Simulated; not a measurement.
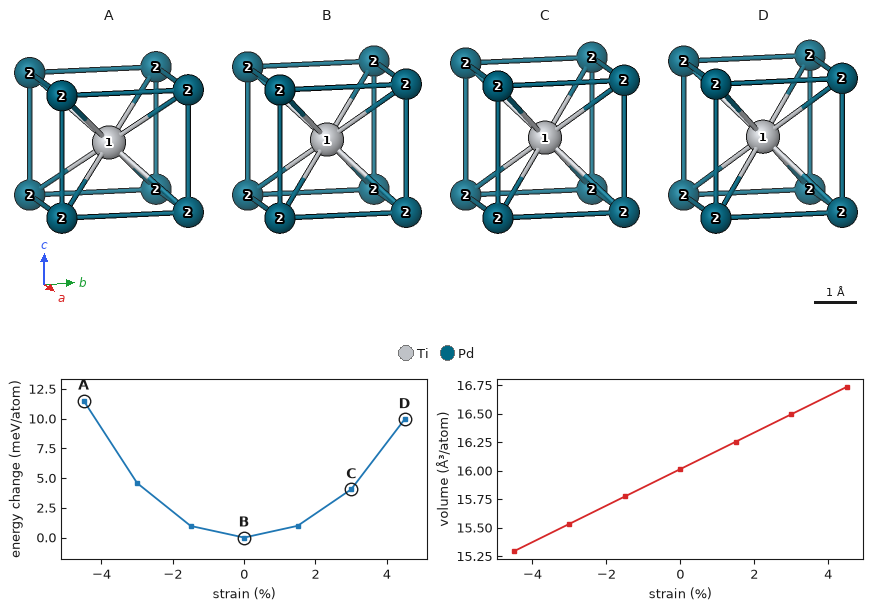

Members of a series of calculations on solid TiPd (set up in Pm-3m), marked on the first curve. Style: ball-and-stick. Shown: the cell of the calculation, slightly off an axis.

Computed with DFT PBE, scalar-relativistic, plane waves, PAW. (plane-wave cutoff 420 eV; k-point mesh 14 × 14 × 14; occupations gaussian; smearing width 0.1 eV; no spin polarisation)

Describe the series.

Answer. Strain along c alone, the other axes held, atoms relaxed. A (strain −4.5 %): energy change 11.5 meV/atom, volume 15.29 Å³ per atom. B (strain 0.0 %): energy change 0.0 meV/atom, volume 16.01 Å³ per atom. C (strain 3.0 %): energy change 4.1 meV/atom, volume 16.50 Å³ per atom. D (strain 4.5 %): energy change 10.0 meV/atom, volume 16.74 Å³ per atom. The rest compares A with D. The volume changes by +9.4 %, with a = b unchanged at 3.176 Å, c 3.033 → 3.319 Å (+9.4 %). Among the bonded contacts that change: Ti–Ti 3.033 → 3.319 Å, Pd–Pd 3.033 → 3.319 Å, Pd–Ti 2.710 → 2.792 Å.

Run times: 7 of the runs behind this (PBE single point; inputs of 2 atoms) took 3.6 to 11 s of wall time each (median 8.2 s), on one thread (processor not recorded). The program was a development build.
